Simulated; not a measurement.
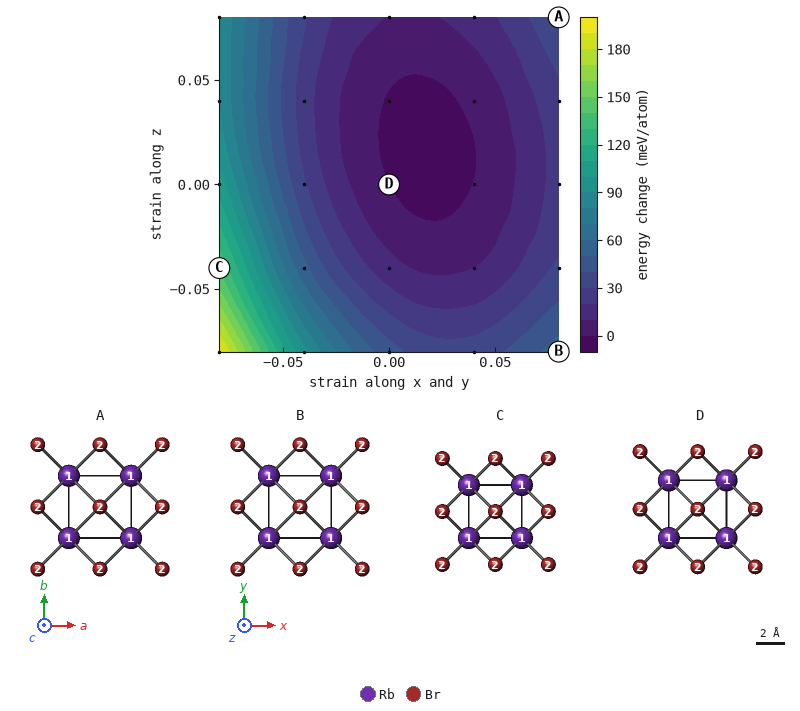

Crystalline RbBr (Pm-3m): the cell is strained equally along x and y and separately along z, with the atoms kept at their fractional coordinates. x, y and z are the Cartesian axes of the input. The map is interpolated between the computed points (dots). The lettered frames are marked on it. The picture is a ball-and-stick view of the cell of the calculation, seen along the c axis.

All numbers below come from DFT PBE, scalar-relativistic, plane waves, PAW. Settings: plane-wave cutoff 420 eV; k-point mesh 6 × 6 × 6; occupations gaussian; smearing width 0.05 eV; no spin polarisation. Energies (free energies at the smearing named) are counted from the cell as listed in its source, which wasn't relaxed.

### Describe the energy landscape.

In pairs of (strain along x and y; strain along z): the lowest computed point lies at (0.000, 0.040) (−0.8 meV/atom), the highest at (−0.080, −0.080) (192.0 meV/atom). The valley is tilted: raising the in-plane strain is made harder by raising the strain along z. Over the ranges scanned the energy rises more along the first axis, the in-plane strain. The pressure runs from −1.6 GPa at (0.080, 0.080) to 8.8 GPa at (−0.080, −0.080). The frames lie at A (0.080, 0.080): 39.4 meV/atom, B (0.080, −0.080): 54.2 meV/atom, C (−0.080, −0.040): 138.2 meV/atom, D (0.000, 0.000): 0.0 meV/atom.

Cost: 25 of the runs behind this (PBE single point; inputs of 2 atoms) needed 1.1 to 2.7 s of wall time each (median 2.3 s), on one thread (processor not recorded). Launch command: `dft run input.yaml --threads 1 --pin off --max-ram 1228MiB --backend cpu --events-out ev --progress --plain --runs-dir out`. The program was a development build.
